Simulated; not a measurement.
Consider SrMgF$_{4}$.

```
Sr Mg F
1.0
     4.01858    0.00000    0.00000
     0.00000   14.37853    0.00000
     0.00000    0.00000    5.48711
Sr Mg F
4 4 16
Cartesian
  0.0000 4.8710 4.1153
  2.0093 12.0603 4.1153
  0.0000 9.5075 1.3718
  2.0093 2.3183 1.3718
  0.0000 13.0617 1.3718
  2.0093 5.8725 1.3718
  0.0000 1.3168 4.1153
  2.0093 8.5060 4.1153
  0.0000 0.0000 0.0000
  2.0093 7.1893 0.0000
  0.0000 0.0000 2.7436
  2.0093 7.1893 2.7436
  0.0000 11.6708 2.7421
  2.0093 4.4815 2.7421
  0.0000 2.7078 2.7450
  2.0093 9.8970 2.7450
  0.0000 8.6120 4.1153
  2.0093 1.4228 4.1153
  0.0000 5.7665 1.3718
  2.0093 12.9558 1.3718
  0.0000 11.6708 0.0014
  2.0093 4.4815 0.0014
  0.0000 2.7078 5.4857
  2.0093 9.8970 5.4857
```

Space group Cmcm; a structure from a database of computed crystals, not necessarily the ambient phase; started from the database structure prototype, which need not be the ambient phase.

Level of theory: DFT, r2SCAN+rVV10, plane waves, PAW.

### What can the converged valence pseudo-density and electron localisation function tell about the bonding?

Mg–F (1.90 Å): ρ at the midpoint is about 0.43 e/Å³; the ELF peaks at about 0.80 in the valence shell of F, 0.6 Å from its nucleus, and is about 0.20 at the midpoint; a largely ionic contact.
Mg–F (1.95 Å): the density is about 0.39 e/Å³ at the midpoint; the ELF peaks at about 0.80 in the valence shell of F, 0.6 Å from its nucleus, and is about 0.20 at the midpoint (an ionic contact with no shared pair).
Sr–F (2.56 Å): ρ at the midpoint is about 0.19 e/Å³; the ELF is about 0.05 at the midpoint; a largely ionic contact.

### Does the calculation make it a metal, or give it a gap?

It is gapped, with a Kohn–Sham gap of 7.4 eV on the k-point mesh (the band edges may lie off the mesh, which would make the gap smaller).

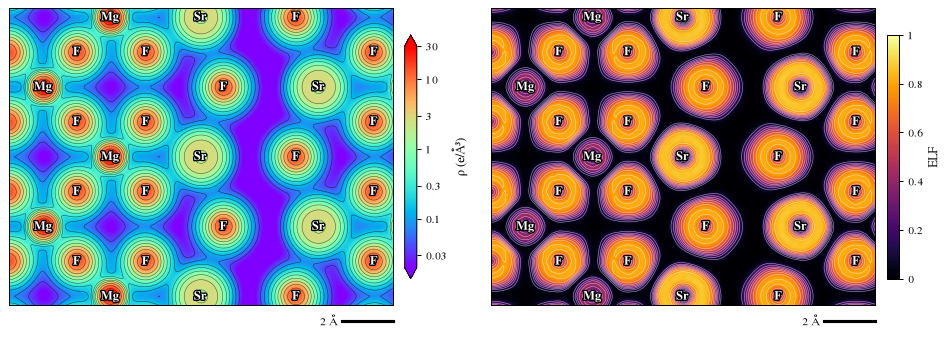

Computed valence pseudo-density and electron localisation function on the (100) plane of the conventional cell, in this order. 

Time and hardware: the r2SCAN+rVV10 single point behind this (12 atoms in its input) took 71 s (wall time) on 4 threads of AMD EPYC (Zen 3), with a peak memory of 1.7 GiB. Command: `dft run input.yaml --threads 4 --pin off --max-ram 4608MiB --backend cpu --events-out ev --progress --plain --runs-dir out`. The host was shared with other jobs. The program was a development build.
